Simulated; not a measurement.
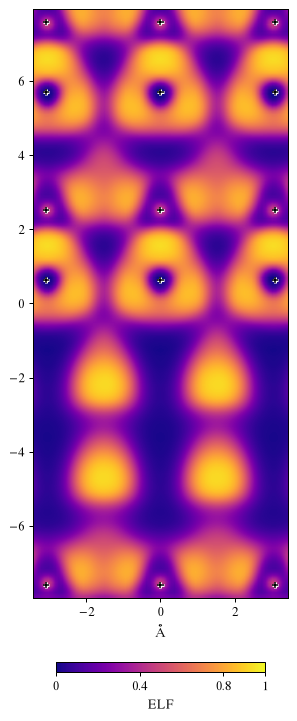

The electron localisation function on a plane through atoms (crosses mark nuclei in the plane).

Method: DFT PBE, scalar-relativistic, plane waves, PAW.

Candidates:
A. Ga16As15C (cell with a defect), a = 9.95 Å, b = 9.95 Å, c = 9.95 Å, α = 109.47°, β = 109.47°, γ = 109.47°. Spin-polarised.
B. SiC, a = 3.09 Å, b = 3.09 Å, c = 15.19 Å, α = 90.00°, β = 90.00°, γ = 120.00°. Space group P6₃mc.
C. TiPt3 (slab), a = 5.58 Å, b = 5.58 Å, c = 19.56 Å, α = 90.00°, β = 90.00°, γ = 120.00°. Not relaxed (largest force component 0.8 eV/Å); computed without spin polarisation.

**Which candidate gave the map?**

Candidate B: SiC on the (010) plane of the conventional cell, which holds Si and C. Si–C (1.90 Å): the ELF peaks at about 0.95 between the atoms; localised, covalent bonding.

Timing: 3 timed runs behind this (inputs of 12 to 32 atoms) took 26 s to 5.9 min of wall time each, on 2 to 8 threads of various Arm Neoverse and Intel Xeon processors. The hosts were shared with other jobs. The program was a development build.
